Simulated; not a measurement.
# Two runs on W

System: W (R3m, 8 atoms in the cell).
Method of run A: DFT r2SCAN, scalar-relativistic, plane waves, PAW, no spin polarisation.

The structure derives from an entry of the Crystallography Open Database. Text and figures count atoms from 1; the logs count them from 0 in places.

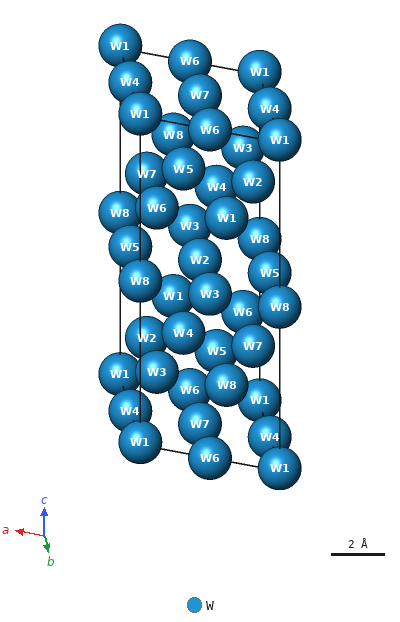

The input geometry (spheres-only view of the cell 3 times as large as that of the calculation, set on its symmetry axes, seen at an oblique angle; atoms are numbered from 1 in the order of the input). An atom can appear more than once, as a periodic image.

**Input, run A**
```yaml
crystal:
  lattice:
    - [0.0, 4.06, 4.06]
    - [4.06, 0.0, 4.06]
    - [4.06, 4.06, 0.0]
  atoms:
    - { symbol: W, position: [-0.00853227, -0.00853227, -0.00853227] }
    - { symbol: W, position: [0.0, 0.0, 0.5] }
    - { symbol: W, position: [0.0, 0.5, 0.0] }
    - { symbol: W, position: [0.0, 0.5, 0.5] }
    - { symbol: W, position: [0.5, 0.0, 0.0] }
    - { symbol: W, position: [0.5, 0.0, 0.5] }
    - { symbol: W, position: [0.5, 0.5, 0.0] }
    - { symbol: W, position: [0.5, 0.5, 0.5] }
basis:
  ecutwfc: 500
kpoints:
  mp_grid: { grid: [10, 10, 10] }
hamiltonian:
  xc: r2scan
scf:
  occupations: { method: gaussian, width: 0.15 }
output:
  forces: true
  stress: true
  eigenvalues: true
  write_density: true
  write_potential: true
  elf: true
  volumetric_format: npy
```

Command:
```bash
dft run input.yaml --threads 2 --pin off --max-ram 5120MiB --backend cpu --events-out ev --progress --plain --runs-dir out
```

Hardware: 2 threads of AMD EPYC (Zen 3), 16 GiB of memory available, shared host.

**Output, shortened to warnings, some set-up lines, iterations and results (run A)**
```
Basis set: ecut = 500 eV, 3479 PW (Γ), exchange–correlation on 180×180×180 points (64 copies of the dense FFT grid, shifted against one another)
Symmetry: 6 space group operations
k-points: 116 of 1000 (time reversal used)
Initial density: superposition of atomic densities (neutral atoms: chi_scale 0, normalization atom), corrected by the library's trained network
[...]
SCF iter   1: F=—  HF=-83173.686919 eV  |F-HF|=—  |Δ(HF+E_count)|=         —  Δρ=6.08e-3  dr2=2.42e-2  dr2_τ=3.21e-1  ethr=1.77e-3  ⟨swp⟩=4.6  Hψ=29161  notcnv=0
SCF iter   2: F=—  HF=-83173.772626 eV  |F-HF|=—  |Δ(HF+E_count)|=   8.57e-2  Δρ=3.75e-3  dr2=7.70e-3  dr2_τ=1.00e-3  ethr=2.16e-5  ⟨swp⟩=2.4  Hψ=14244  notcnv=0
SCF iter   3: F=—  HF=-83173.775631 eV  |F-HF|=—  |Δ(HF+E_count)|=   3.01e-3  Δρ=4.74e-4  dr2=2.94e-4  dr2_τ=7.97e-5  ethr=6.88e-6  ⟨swp⟩=2.6  Hψ=13098  notcnv=0
SCF iter   4: F=—  HF=-83173.775708 eV  |F-HF|=—  |Δ(HF+E_count)|=   7.74e-5  Δρ=2.24e-4  dr2=1.10e-4  dr2_τ=2.18e-5  ethr=2.63e-7  ⟨swp⟩=2.0  Hψ=10406  notcnv=0
SCF iter   5: F=—  HF=-83173.775707 eV  |F-HF|=—  |Δ(HF+E_count)|=   1.29e-6  Δρ=8.41e-5  dr2=6.98e-6  dr2_τ=9.99e-7  ethr=9.78e-8  ⟨swp⟩=2.0  Hψ=9812  notcnv=0
SCF iter   6: F=—  HF=-83173.775884 eV  |F-HF|=—  |Δ(HF+E_count)|=   1.77e-4  Δρ=2.46e-5  dr2=6.09e-7  dr2_τ=3.22e-8  ethr=6.23e-9  ⟨swp⟩=2.0  Hψ=10349  notcnv=0
SCF iter   7: F=-83173.775884 eV  HF=-83173.775884 eV  |F-HF|=1.91e-8  |Δ(HF+E_count)|=   1.60e-7  Δρ=5.12e-6  dr2=4.01e-8  dr2_τ=3.95e-9  ethr=8.93e-11  ⟨swp⟩=14.7  Hψ=53864 …
SCF 1 converged in 7 iterations: F = -83173.775884 eV  dr2 = 4.01e-8
SCF converged after 7 iterations
Free energy (F): -83173.775884 eV
Harris-Foulkes:  -83173.775884 eV  (|F-HF|=1.91e-8)
Internal energy: -83173.657361 eV  (E = F + TS)
E sigma→0 (E₀):  -83173.716623 eV
Entropy (-TS):   -0.118523 eV (-14.815 meV/atom)
Fermi energy:    20.679766 eV
--- Per-component energies (eV) ---
  E_band       = -903.899275
  E_kinetic    = 3589.994283
  E_local      = -5113.518913  (includes V_loc(G=0)·N_el)
  E_nonlocal   = 10.357956
  E_hartree    = 1817.858967
  E_xc         = -1985.148100
  E_vxc        = -2069.547339  (∫ρ·V_xc dr)
  E_paw        = -68744.187153  (= ΣΔE_a)
  E_vpaw       = -1064.124123  (= ΣTr[D̂ρ^β])
  E_aug_tail   = -0.000334  (compensation charges beyond the density's cutoff)
  E_vtau       = 107.216150  (kinetic-family band-sum trace: ∫τ·v_τ [+ j·A + Jᵃ·Aᵃ] dr)
  E_ewald      = -12744.310478
  E_core_change = -4.703590  (= ΣΔE_core)
  E_smearing   = -0.118523  (= −TS)
  E_closure    = 0.000000  (closes the sum)
  Σ components = -83173.775884   (vs F -83173.775884, Δ=0.00e0)
--- Forces (eV/Å), atoms counted from 1 ---
  atom   1  W      0.64437320     0.64437320     0.64437320
  atom   2  W     -0.61030197    -0.61030197     0.15603266
  atom   3  W     -0.61030197     0.15603266    -0.61030197
  atom   4  W      0.15025302     0.15043597     0.15043597
  atom   5  W      0.15603266    -0.61030197    -0.61030197
  atom   6  W      0.15043597     0.15025302     0.15043597
  atom   7  W      0.15043597     0.15043597     0.15025302
  atom   8  W     -0.03091013    -0.03091013    -0.03091013
  max |Σ_I F_I| component: 1.68e-5 eV/Å
--- Stress (GPa, compression-positive) ---
       -8.456680      -0.579193      -0.579193
       -0.579193      -8.456680      -0.579193
       -0.579193      -0.579193      -8.456680
  P = ⅓ Tr σ = -8.4567 GPa (-84.567 kbar)
```

The input of run B differs as follows (lines with − go, lines with + come):
```diff
-    - { symbol: W, position: [-0.00853227, -0.00853227, -0.00853227] }
+    - { symbol: W, position: [-0.01422045, -0.01422045, -0.01422045] }
```

How does run B compare with run A?

With the same functional and potentials, run B lies 13.8 meV per atom higher. The pressure goes from −8.46 to −7.79 GPa. The largest force goes from 1.116 to 1.587 eV/Å. The number of SCF iterations is the same.

**Output, shortened to warnings, some set-up lines, iterations and results (run B)**
```
Basis set: ecut = 500 eV, 3479 PW (Γ), exchange–correlation on 180×180×180 points (64 copies of the dense FFT grid, shifted against one another)
Symmetry: 6 space group operations
k-points: 116 of 1000 (time reversal used)
Initial density: superposition of atomic densities (neutral atoms: chi_scale 0, normalization atom), corrected by the library's trained network
[...]
SCF iter   1: F=—  HF=-83173.574134 eV  |F-HF|=—  |Δ(HF+E_count)|=         —  Δρ=6.51e-3  dr2=3.04e-2  dr2_τ=3.25e-1  ethr=1.77e-3  ⟨swp⟩=4.6  Hψ=29263  notcnv=0
SCF iter   2: F=—  HF=-83173.662306 eV  |F-HF|=—  |Δ(HF+E_count)|=   8.82e-2  Δρ=4.03e-3  dr2=9.49e-3  dr2_τ=1.14e-3  ethr=2.72e-5  ⟨swp⟩=2.0  Hψ=11918  notcnv=0
SCF iter   3: F=—  HF=-83173.665628 eV  |F-HF|=—  |Δ(HF+E_count)|=   3.32e-3  Δρ=7.89e-4  dr2=1.44e-3  dr2_τ=3.30e-4  ethr=8.47e-6  ⟨swp⟩=2.1  Hψ=10825  notcnv=0
SCF iter   4: F=—  HF=-83173.665644 eV  |F-HF|=—  |Δ(HF+E_count)|=   1.61e-5  Δρ=2.87e-4  dr2=1.10e-4  dr2_τ=2.18e-5  ethr=1.28e-6  ⟨swp⟩=2.0  Hψ=10134  notcnv=0
SCF iter   5: F=—  HF=-83173.665661 eV  |F-HF|=—  |Δ(HF+E_count)|=   1.61e-5  Δρ=1.00e-4  dr2=1.06e-5  dr2_τ=1.05e-6  ethr=9.82e-8  ⟨swp⟩=2.0  Hψ=10236  notcnv=0
SCF iter   6: F=—  HF=-83173.665840 eV  |F-HF|=—  |Δ(HF+E_count)|=   1.79e-4  Δρ=2.32e-5  dr2=5.08e-7  dr2_τ=5.42e-8  ethr=9.49e-9  ⟨swp⟩=2.0  Hψ=10390  notcnv=0
SCF iter   7: F=-83173.665840 eV  HF=-83173.665840 eV  |F-HF|=3.68e-8  |Δ(HF+E_count)|=   9.95e-8  Δρ=5.14e-6  dr2=5.46e-8  dr2_τ=7.33e-9  ethr=8.93e-11  ⟨swp⟩=14.9  Hψ=54279 …
SCF 1 converged in 7 iterations: F = -83173.665840 eV  dr2 = 5.46e-8
SCF converged after 7 iterations
Free energy (F): -83173.665840 eV
Harris-Foulkes:  -83173.665840 eV  (|F-HF|=3.68e-8)
Internal energy: -83173.554960 eV  (E = F + TS)
E sigma→0 (E₀):  -83173.610400 eV
Entropy (-TS):   -0.110880 eV (-13.860 meV/atom)
Fermi energy:    20.687215 eV
--- Per-component energies (eV) ---
  E_band       = -903.760056
  E_kinetic    = 3590.879000
  E_local      = -5130.315568  (includes V_loc(G=0)·N_el)
  E_nonlocal   = 10.745491
  E_hartree    = 1825.916257
  E_xc         = -1985.349480
  E_vxc        = -2069.859806  (∫ρ·V_xc dr)
  E_paw        = -68744.347135  (= ΣΔE_a)
  E_vpaw       = -1064.297957  (= ΣTr[D̂ρ^β])
  E_aug_tail   = -0.000336  (compensation charges beyond the density's cutoff)
  E_vtau       = 107.251856  (kinetic-family band-sum trace: ∫τ·v_τ [+ j·A + Jᵃ·Aᵃ] dr)
  E_ewald      = -12736.379599
  E_core_change = -4.703590  (= ΣΔE_core)
  E_smearing   = -0.110880  (= −TS)
  E_closure    = 0.000000  (closes the sum)
  Σ components = -83173.665840   (vs F -83173.665840, Δ=0.00e0)
--- Forces (eV/Å), atoms counted from 1 ---
  atom   1  W      0.91651424     0.91651424     0.91651424
  atom   2  W     -0.95574874    -0.95574874     0.29193132
  atom   3  W     -0.95574874     0.29193132    -0.95574874
  atom   4  W      0.26221404     0.24419948     0.24419948
  atom   5  W      0.29193132    -0.95574874    -0.95574874
  atom   6  W      0.24419948     0.26221404     0.24419948
  atom   7  W      0.24419948     0.24419948     0.26221404
  atom   8  W     -0.04753799    -0.04753799    -0.04753799
  max |Σ_I F_I| component: 2.31e-5 eV/Å
--- Stress (GPa, compression-positive) ---
       -7.792927      -1.480996      -1.480996
       -1.480996      -7.792927      -1.480996
       -1.480996      -1.480996      -7.792927
  P = ⅓ Tr σ = -7.7929 GPa (-77.929 kbar)
```

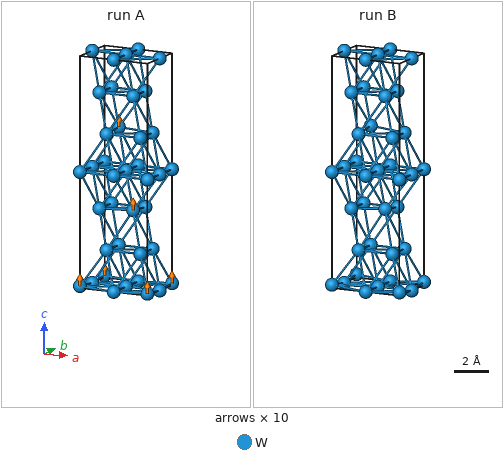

The two input geometries at one scale (ball-and-stick view of the cell 3 times as large as that of the calculation, set on its symmetry axes, seen slightly off an axis). The orange arrows on the first give the shifts of the atoms relative to the cell, magnified 10 times. A W atom moves most: 0.080 Å. The cell doesn't change. Among the contacts that change: W–W 2.970 → 3.036 Å, W–W 2.774 → 2.710 Å, W–W 2.873 → 2.878 Å.

**The two runs side by side**

| quantity | run A | run B |
| --- | --- | --- |
| outcome | converged | converged |
| free energy per atom (eV) | −10396.7220 | −10396.7082 |
| energy per atom, smearing taken to zero (eV) | −10396.7146 | −10396.7013 |
| gap on the mesh (eV) | 0.00 | 0.00 |
| pressure (GPa) | −8.46 | −7.79 |
| largest force (eV/Å) | 1.116 | 1.587 |
| SCF iterations | 7 | 7 |
| irreducible k-points | 116 | 116 |
| plane waves at Γ | 3479 | 3479 |
| wall time (shared host) | 1.7 min | 1.8 min |

For both runs: Spin–orbit coupling is left out, which matters for W. For run A: The cell is under a tension of 8.5 GPa at this level, so it is not at its volume of zero pressure. For run B: The cell is under a tension of 7.8 GPa at this level, so it is not at its volume of zero pressure.
